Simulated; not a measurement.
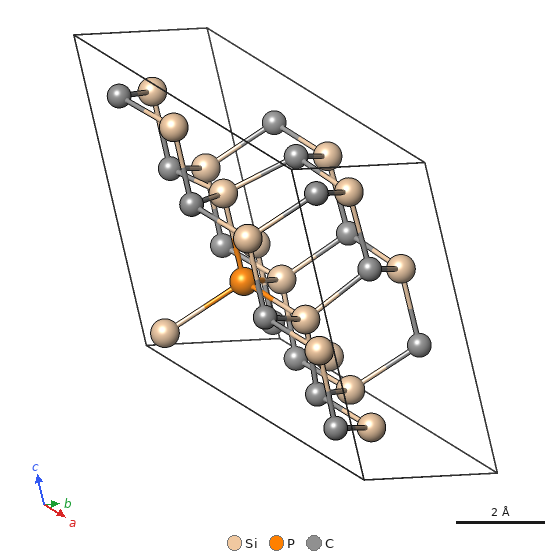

Ball-and-stick drawing of the structure, looking from a general direction. The lines enclose the supercell; boundary atoms appear with their images. The host is SiC, in a cell of 32 sites, and the cell carries a charge of +1.

Q: Identify the point defect.

A: Phosphorus on a carbon site (a substitutional impurity). It is bonded to four Si in a tetrahedral arrangement at about 2.1 Å.

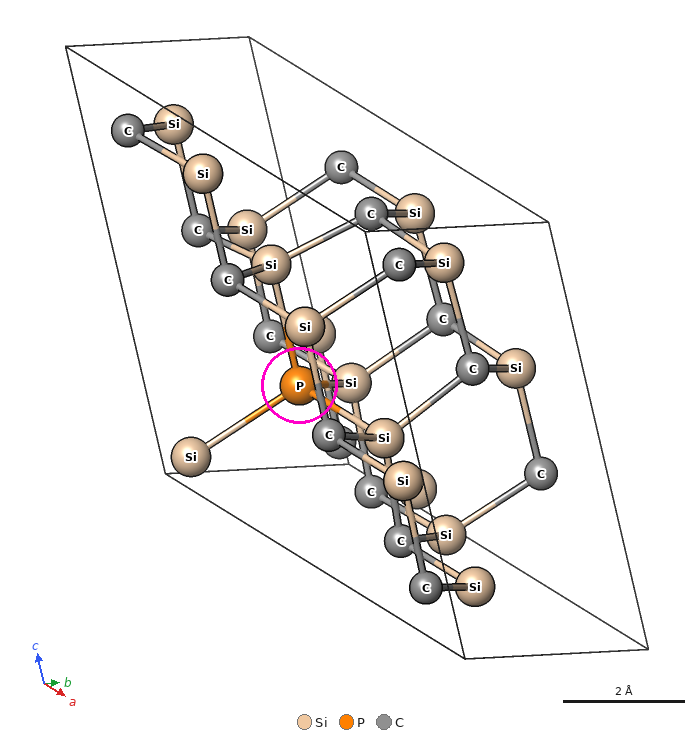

The same cell with a ring at the defect's site.

The atoms were relaxed in the host's cell with DFT PBE, scalar-relativistic, plane waves, PAW.

Time and hardware: the PBE relaxation behind this (32 atoms in its input) took 5.4 s of wall time on 8 threads of Arm Neoverse V1, with a peak memory of 0.68 GiB. The machine was shared, so the time is rough. The program was a development build.
